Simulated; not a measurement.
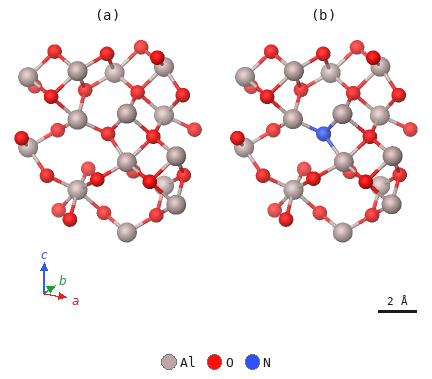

Left: perfect Al₂O₃. Right: the same region with one point defect, after relaxing the atoms in a supercell of 40 sites. Style: ball-and-stick. Shown: the atoms within 5.4 Å of one point, in a slice 3.4 Å thick across the line of sight, slightly off an axis.

These are results of DFT PBEsol, scalar-relativistic, plane waves, PAW, not measurements. Settings: plane-wave cutoff 420 eV; k-point mesh 2 × 2 × 2; occupations gaussian; smearing width 0.01 eV; mesh shifted by (0.5, 0.5, 0.5); collinear spin. The cell is small and the k-mesh coarse, so the numbers are rough. The axes drawn are those of the host's conventional cell.

Q: Which defect is it?

A: An oxygen atom is replaced by nitrogen.

The charge state of the cell is 0.

Q: What does the relaxation do around it?

A: In the host the O atom has 4 Al at 1.86 to 1.97 Å; the N atom ends with 4 Al at 1.88 to 2.01 Å. Of the host's atoms, an aluminium atom moves furthest from its site, by 0.06 Å. The cell's net moment is 1.00 μB. Relaxing the atoms from the host's sites lowers the energy by 0.14 eV. At a tolerance of 0.02 Å the relaxed supercell has space group C2.

Wall-clock times with 40 atoms in the input, where recorded: PBEsol single point, 3.5 s on 4 threads of Arm Neoverse N1; PBEsol relaxation, 35 s on 4 threads of Intel Xeon 6975P-C (Granite Rapids). The times give a sense of scale, and aren't a controlled comparison. The machines were shared, so the times are rough. The program was a development build.
